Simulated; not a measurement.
GaP (space group R-3m, No. 166): the end point of a relaxation at fixed volume with DFT PBE, scalar-relativistic, plane waves, PAW.

```cif
data_structure
_symmetry_space_group_name_H-M 'R-3m:H'
_symmetry_Int_Tables_number 166
_cell_length_a 4.0174
_cell_length_b 4.0174
_cell_length_c 19.8541
_cell_angle_alpha 90.000
_cell_angle_beta 90.000
_cell_angle_gamma 120.000
_cell_volume 277.50
loop_
_atom_site_label
_atom_site_type_symbol
_atom_site_symmetry_multiplicity
_atom_site_Wyckoff_symbol
_atom_site_fract_x
_atom_site_fract_y
_atom_site_fract_z
_atom_site_occupancy
Ga1 Ga 6 c 0.33333 0.66667 0.10165 1
P1 P 6 c 0.00000 0.00000 0.05696 1
```

Describe the stacking along c, with columns A (0, 0), B (1/3, 2/3), C (2/3, 1/3) of the hexagonal mesh.

P(A) – Ga(B) – Ga(B) – P(C) – P(C) – Ga(A) – Ga(A) – P(B) – P(B) – Ga(C) – Ga(C) – P(A) (twelve layers in 19.85 Å).

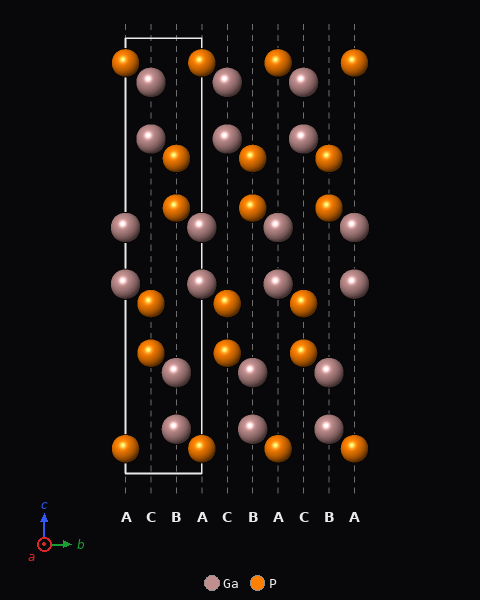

The picture looks along a close-packed row of the hexagonal mesh; c points upwards. The dashed lines mark the three columns A (0, 0), B (1/3, 2/3) and C (2/3, 1/3). The sequence starts with the first layer at or above the cell's origin.

The PBE fixed-volume relaxation behind this (4 atoms in its input) took 48 s of wall time on one thread of Arm Neoverse V1. The command was `dft run input.yaml --threads 1 --pin off --max-ram 2560MiB --backend cpu --events-out ev --progress --plain --runs-dir out`. The host was shared, and the program was a development build.
